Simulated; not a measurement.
## LiIn$_{24}$P$_{24}$ (charge +1): geometry relaxation (part 1 of 3)

The run: geometry relaxation of LiIn$_{24}$P$_{24}$ (defect cell, 49 atoms in the cell, total charge +1). Method and program: DFT PBE, scalar-relativistic, plane waves, PAW, no spin polarisation.

The structure derives from a Materials Project entry. It belongs to a series of runs on one base structure; here: Li interstitial, charge +1, atoms relaxed at the host's cell.

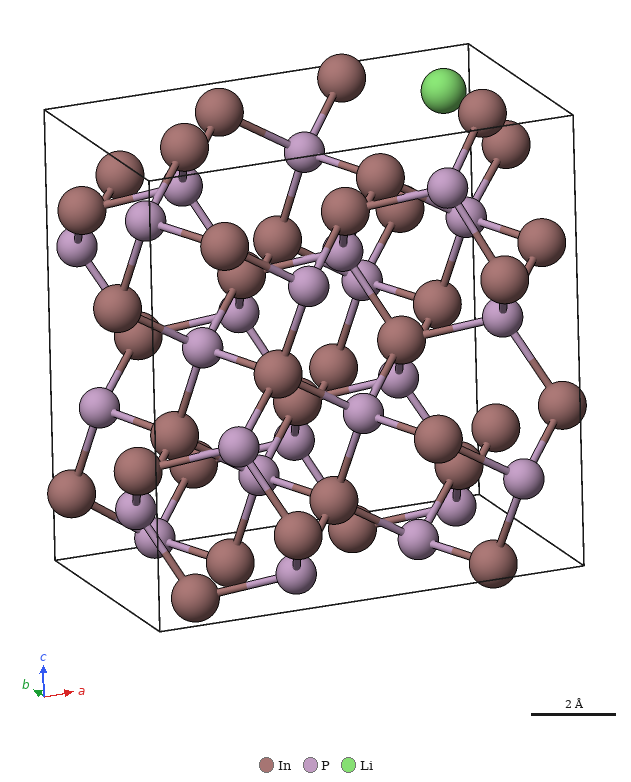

Figure 1. The starting structure (ball-and-stick view of the cell of the calculation, seen slightly off an axis).

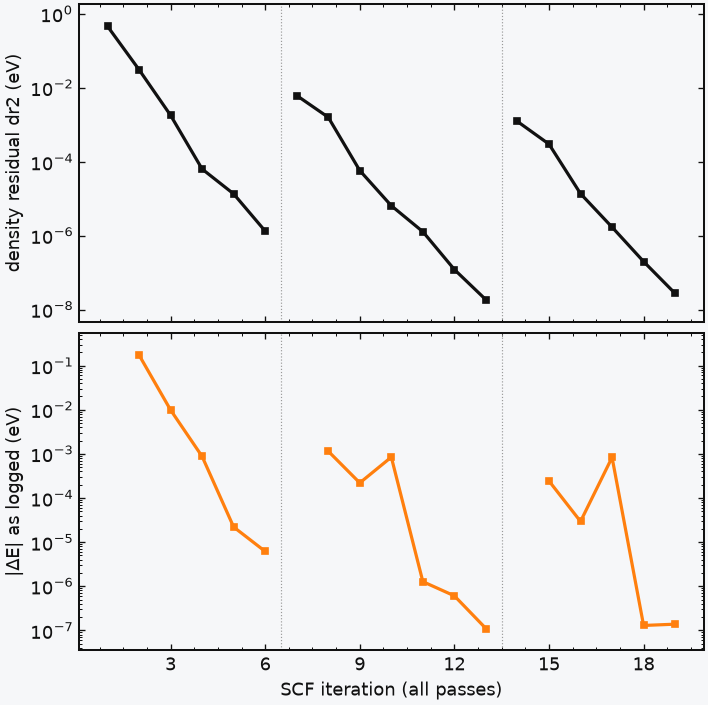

Figure 2. Convergence of the self-consistent field: density residual dr2 and size of the energy change against the SCF iteration. The dotted lines part the SCF passes of the relaxation: geometry steps, rejected trials and re-solves on a re-selected basis. The passes take 6, 7 and 6 iterations.

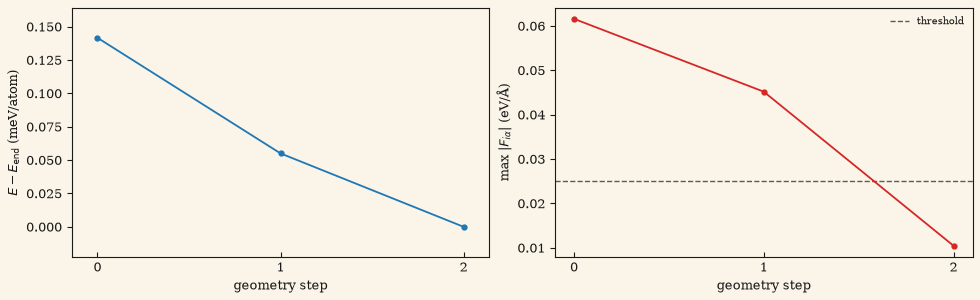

Figure 3. Progress of the relaxation, step by step (the first geometry is step 0 here and step 1 in the log).

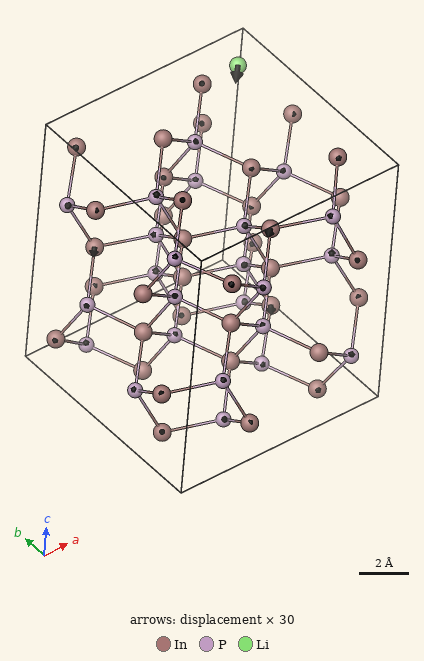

Figure 4. The starting structure with the displacements as black arrows, magnified 30 times (ball-and-stick view of the cell of the calculation, seen at an oblique angle). After 2 geometry steps the energy has fallen by 0.1 meV per atom. Largest force component: 0.062 eV/Å at the start, 0.01 eV/Å at the end. The atom that moves furthest is Li49 (0.028 Å). By element the largest moves are Li 0.028 Å, In 0.015 Å, P 0.010 Å. The lattice vectors keep their values. Among the contacts that change: In4–P28 2.596 → 2.584 Å, In20–P44 2.637 → 2.630 Å, In10–P44 2.609 → 2.616 Å, In12–P40 2.572 → 2.576 Å. (Atoms are counted from 1 in the order of the input.)

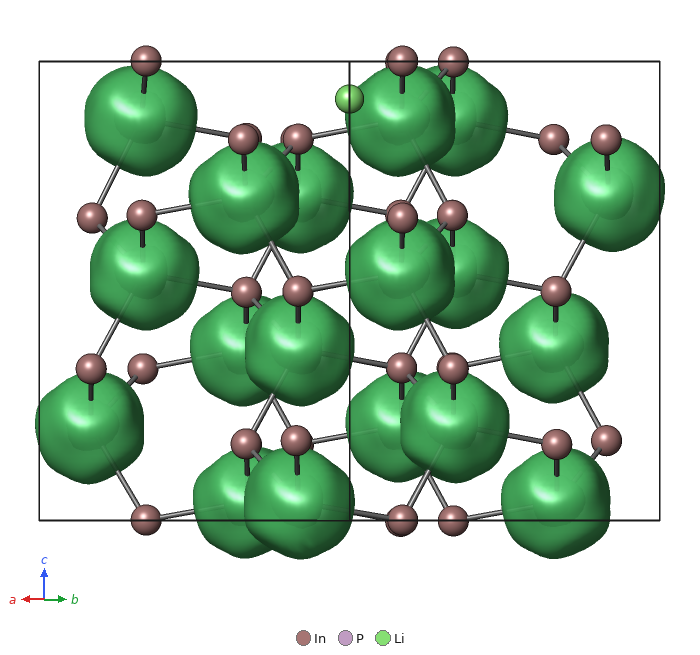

Figure 5. Isosurface of the ELF at 0.65 (green), seen along [110]. Core shells and regions of very low density are left out. Sticks mark near contacts. The outline is the calculation cell. Values along some short contacts: In–P (2.54 Å): the ELF is about 0.55 at the midpoint. Li–P (2.57 Å): the ELF is about 0.70 at the midpoint. The fields are those of the smooth PAW valence density.

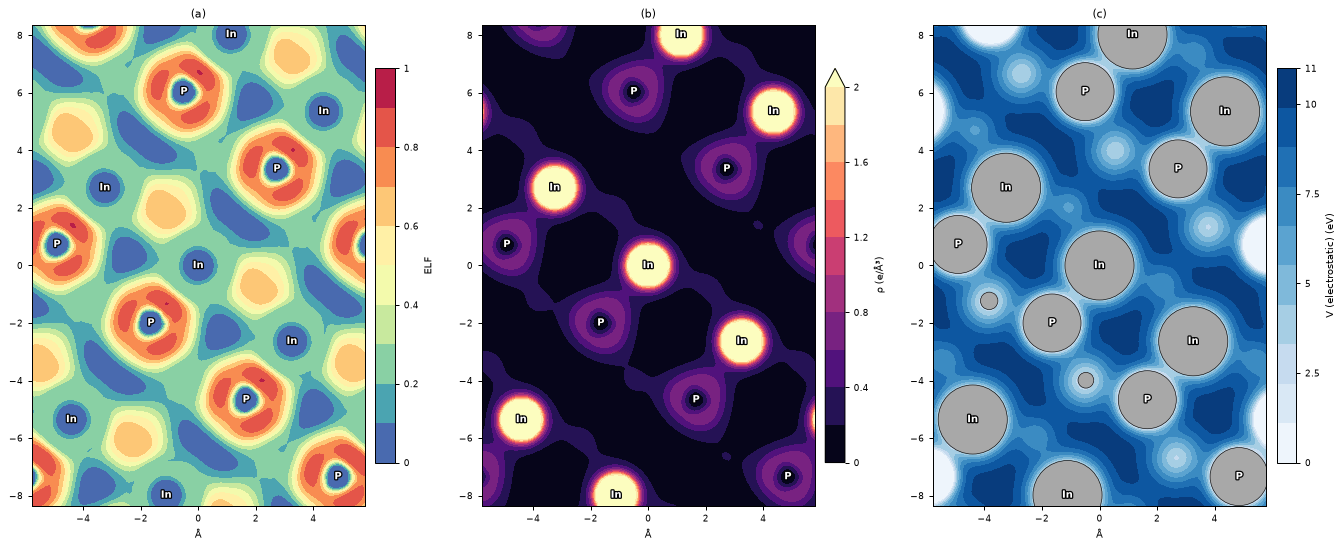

Figure 6. (a) ELF; (b) valence pseudo-density; (c) electrostatic potential (local pseudopotential plus Hartree) felt by an electron on the (101̄) plane of the calculation cell. Grey discs, where drawn, cover atomic cores. Atoms in the plane: In and P. In–P (2.59 Å): the density is about 0.42 e/Å³ at the midpoint; the ELF is about 0.55 at the midpoint. Away from the nuclei the density in this plane falls to 0.02 e/Å³ at its lowest. Outside the cores the potential energy rises away from the atoms and is highest about 2.3 Å from the nearest atoms; outside the discs it spans about 10 eV, and its zero is arbitrary.

These pictures come from the run below.

Input:
```yaml
crystal:
  lattice:
    - [-4.2062756311, 7.2854831037, -6.905050051]
    - [8.4125512622, 0.0, -6.905050051]
    - [-4.2062756311, -7.2854831037, -6.905050051]
  atoms:
    - { symbol: In, position: [0.9983431636, 0.1654256986, 0.3301247412] }
    - { symbol: In, position: [0.6648428709, 0.3326591786, 0.4972670612] }
    - { symbol: In, position: [0.3301247412, 0.9983431636, 0.1654256986] }
    - { symbol: In, position: [0.1676814822, 0.8330870452, 0.500187752] }
    - { symbol: In, position: [0.8330870452, 0.500187752, 0.1676814822] }
    - { symbol: In, position: [0.4972670612, 0.6648428709, 0.3326591786] }
    - { symbol: In, position: [0.1654256986, 0.3301247412, 0.9983431636] }
    - { symbol: In, position: [0.8302283081, 1.0005323613, 0.6593086366] }
    - { symbol: In, position: [0.500187752, 0.1676814822, 0.8330870452] }
    - { symbol: In, position: [1.0005323613, 0.6593086366, 0.8302283081] }
    - { symbol: In, position: [0.6593086366, 0.8302283081, 1.0005323613] }
    - { symbol: In, position: [0.3326591786, 0.4972670612, 0.6648428709] }
    - { symbol: In, position: [0.3326820921, 0.1661397344, 0.4968669648] }
    - { symbol: In, position: [0.9990748666, 0.3302315244, 0.6649570347] }
    - { symbol: In, position: [0.6649570347, 0.9990748666, 0.3302315244] }
    - { symbol: In, position: [0.4999763434, 0.8311896259, 0.6648180271] }
    - { symbol: In, position: [0.1661397344, 0.4968669648, 0.3326820921] }
    - { symbol: In, position: [0.8311896259, 0.6648180271, 0.4999763434] }
    - { symbol: In, position: [0.4968669648, 0.3326820921, 0.1661397344] }
    - { symbol: In, position: [0.1745470667, 1.0014030412, 0.8292715913] }
    - { symbol: In, position: [0.8292715913, 0.1745470667, 1.0014030412] }
    - { symbol: In, position: [0.3302315244, 0.6649570347, 0.9990748666] }
    - { symbol: In, position: [1.0014030412, 0.8292715913, 0.1745470667] }
    - { symbol: In, position: [0.6648180271, 0.4999763434, 0.8311896259] }
    - { symbol: P, position: [0.873254032, 0.039559849, 0.2049935092] }
    - { symbol: P, position: [0.5408414806, 0.2068579884, 0.3725397736] }
    - { symbol: P, position: [0.2049935092, 0.873254032, 0.039559849] }
    - { symbol: P, position: [0.0415462766, 0.7042436536, 0.3793628472] }
    - { symbol: P, position: [0.7042436536, 0.3793628472, 0.0415462766] }
    - { symbol: P, position: [0.3725397736, 0.5408414806, 0.2068579884] }
    - { symbol: P, position: [0.039559849, 0.2049935092, 0.873254032] }
    - { symbol: P, position: [0.706604599, 0.8733654178, 0.5379893442] }
    - { symbol: P, position: [0.3793628472, 0.0415462766, 0.7042436536] }
    - { symbol: P, position: [0.8733654178, 0.5379893442, 0.706604599] }
    - { symbol: P, position: [0.5379893442, 0.706604599, 0.8733654178] }
    - { symbol: P, position: [0.2068579884, 0.3725397736, 0.5408414806] }
    - { symbol: P, position: [0.2059954022, 0.0410241963, 0.3735268834] }
    - { symbol: P, position: [0.8733779922, 0.2081113673, 0.5378626947] }
    - { symbol: P, position: [0.5378626947, 0.8733779922, 0.2081113673] }
    - { symbol: P, position: [0.3742898238, 0.7058780759, 0.5416555566] }
    - { symbol: P, position: [0.0410241963, 0.3735268834, 0.2059954022] }
    - { symbol: P, position: [0.7058780759, 0.5416555566, 0.3742898238] }
    - { symbol: P, position: [0.3735268834, 0.2059954022, 0.0410241963] }
    - { symbol: P, position: [0.038895987, 0.874354754, 0.7104282467] }
    - { symbol: P, position: [0.7104282467, 0.038895987, 0.874354754] }
    - { symbol: P, position: [0.2081113673, 0.5378626947, 0.8733779922] }
    - { symbol: P, position: [0.874354754, 0.7104282467, 0.038895987] }
    - { symbol: P, position: [0.5416555566, 0.3742898238, 0.7058780759] }
    - { symbol: Li, position: [0.9197288937, 0.9197288937, 0.9197288937] }
  host:
    lattice:
      - [4.2062756311, 0.0, 0.0]
      - [-2.1031378155, 3.6427415518, 0.0]
      - [0.0, 0.0, 6.905050051]
    atoms:
      - { symbol: In, position: [0.6666666667, 0.3333333333, 0.5001684391] }
      - { symbol: In, position: [0.3333333333, 0.6666666667, 0.0001684391] }
      - { symbol: P, position: [0.6666666667, 0.3333333333, 0.8748325609] }
      - { symbol: P, position: [0.3333333333, 0.6666666667, 0.3748325609] }
total_charge: 1
basis:
  ecutwfc: 420
  xc_grid: 2
kpoints:
  mp_grid: { grid: [2, 2, 2], shift: [0.5, 0.5, 0.5] }
hamiltonian:
  xc: pbe
scf:
  occupations: { method: gaussian, width: 0.01 }
output:
  forces: true
  stress: false
  eigenvalues: true
  charged_corrections:
    defect_position: [0.85714286, 0.85714286, 0.85714286]
    epsilon: [[13.8954, 0.0, 0.0], [0.0, 13.8954, 0.0], [0.0, 0.0, 14.9064]]
  write_density: true
  write_potential: true
  elf: true
  volumetric_format: npy
relax:
  adjacent_minimum: "off"
  f_tol: 0.025
  max_steps: 45
```

Launched with:
```bash
dft run input.yaml --threads 4 --pin off --max-ram 10240MiB --backend cpu --events-out ev --progress --plain --runs-dir out
```

Log:
```
Engine: dft, x86_64-unknown-linux-gnu
Pseudopotentials: kind: paw
Pseudopotential: In, paw, valence charge 13, recommended cutoff 420 eV (normal), In.paw
Pseudopotential: P, paw, valence charge 5, recommended cutoff 420 eV (normal), P.paw
Pseudopotential: Li, paw, valence charge 3, recommended cutoff 420 eV (normal), Li.paw
Functional definition: PBE
  parameter kappa = 0.804
  parameter beta = 0.06672455060314922
  exchange = pbe_x(kappa = kappa, mu = beta*pi^2/3)
  correlation = pbe_c(beta = beta)
Crystal: 49 atoms, lattice volume = 1269.621 Å³
Basis set: ecut = 420 eV, 24803 PW (Γ), exchange–correlation on 150×150×150 points (8 copies of the dense FFT grid, shifted against one another)
Bands: 266, of which v1, the nominal top of the filled ones, is band 217 counted from 1 (216 counted from 0)
Symmetry: 3 space group operations
Space group: R3 (ITA 146), of the structure as read, at distance tolerance 1.1e-4 Å
k-points: 2 of 8 (time reversal used)
Non-local potential: In, projectors of the file, l = 0: 2, l = 1: 2, l = 2: 2, l = 3: 2
Non-local potential: P, projectors of the file, l = 0: 2, l = 1: 2, l = 2: 2
Non-local potential: Li, projectors of the file, l = 0: 3, l = 1: 2, l = 2: 1
PAW form: soft (Blöchl's): semilocal exchange-correlation on the pseudo side does not see the compensation charge
PAW one-centre angular grid: In, 590 points (default); XC on 64 Gauss nodes
PAW one-centre angular grid: P, 110 points (default); XC on 64 Gauss nodes
PAW one-centre angular grid: Li, 110 points (default); XC on 64 Gauss nodes
Initial density: superposition of atomic densities (neutral atoms scaled as one to the charged cell's electrons: chi_scale 0, normalization atom), corrected by the library's trained network
Initial wavefunctions: pseudopotential atomic-orbital guess
Functional: x = pbe(κ = 0.804, μ = 0.2195149727645171), c = pbe(β = 0.06672455060314922)
SCF iter   1: F=—  HF=-152708.446539 eV  |F-HF|=—  |Δ(HF+E_count)|=         —  Δρ=4.95e-3  dr2=4.65e-1  ethr=1.77e-3  ⟨swp⟩=8.0  Hψ=2532  notcnv=0  defer=26
preconditioner: auto → Resta (q_TF=auto, 2.281 Å⁻¹)  ε∞=3.7  [insulator: Δε(μ)=1.422 eV  Ē_g=13.229 eV  σ=0.010 eV  W_gap=1.00  n_scr=244 (ndim 8)  ℏωp=21.7 eV  f_vac=0.035  D(μ)=0.00/eV (n_scr^D=0)  ε∞_Penn≈3.7]
SCF iter   2: F=—  HF=-152708.272120 eV  |F-HF|=—  |Δ(HF+E_count)|=   1.74e-1  Δρ=1.17e-3  dr2=3.11e-2  ethr=1.07e-4  ⟨swp⟩=3.0  Hψ=1065  notcnv=0  defer=85
SCF iter   3: F=—  HF=-152708.262232 eV  |F-HF|=—  |Δ(HF+E_count)|=   9.89e-3  Δρ=3.91e-4  dr2=1.81e-3  ethr=7.17e-6  ⟨swp⟩=3.0  Hψ=1079  notcnv=0  defer=85
SCF iter   4: F=—  HF=-152708.261357 eV  |F-HF|=—  |Δ(HF+E_count)|=   8.75e-4  Δρ=6.56e-5  dr2=6.36e-5  ethr=4.17e-7  ⟨swp⟩=2.0  Hψ=894  notcnv=0  defer=85
iter 5 did not close the SCF: its close was put off for the readings that it lacked (scf_convergence_deferred on its scf_iter line)
SCF iter   5: F=-152708.261378 eV  HF=-152708.261379 eV  |F-HF|=1.24e-6  |Δ(HF+E_count)|=   2.20e-5  Δρ=2.28e-5  dr2=1.35e-5  ethr=1.47e-8  ⟨swp⟩=2.5  Hψ=922  notcnv=0  defer=85
SCF iter   6: F=-152708.261385 eV  HF=-152708.261385 eV  |F-HF|=2.86e-8  |Δ(HF+E_count)|=   6.15e-6  Δρ=6.84e-6  dr2=1.33e-6  ethr=3.11e-9  ⟨swp⟩=20.5  Hψ=5086  notcnv=0
SCF 1 converged in 6 iterations: F = -152708.261385 eV  dr2 = 1.33e-6
  greatest PAW one-centre occupation: 1.000 electrons in one spin orbital (limit 2), on the Li atom at site 48 (counted from 0), in its partial waves of l = 0
relax step   1: F+E_penalty+E_count = -152708.26138492 eV  Δ(F+E_penalty+E_count) = +0.000e0 eV  max|allowed force component| = 6.161e-2 eV/Å  Δτ_max = 0.0000 Å  (6 SCF iters, dr2 threshold 1.56e-5 eV, accepted)
Initial density: handed on by an earlier stage of this run
Initial wavefunctions: those handed on with the density
iter 1 solved again at ethr=1.42e-6 eV; its pass at ethr=3.10e-3 eV (dr2=6.17e-3 eV) is discarded
```

Timing: the PBE relaxation behind this (49 atoms in its input) needed 3 min (wall time) on 4 threads of Intel Xeon at 2.5 GHz (Skylake/Cascade Lake), with a peak memory of 3.3 GiB. The machine was shared with other jobs. The program was a development build.
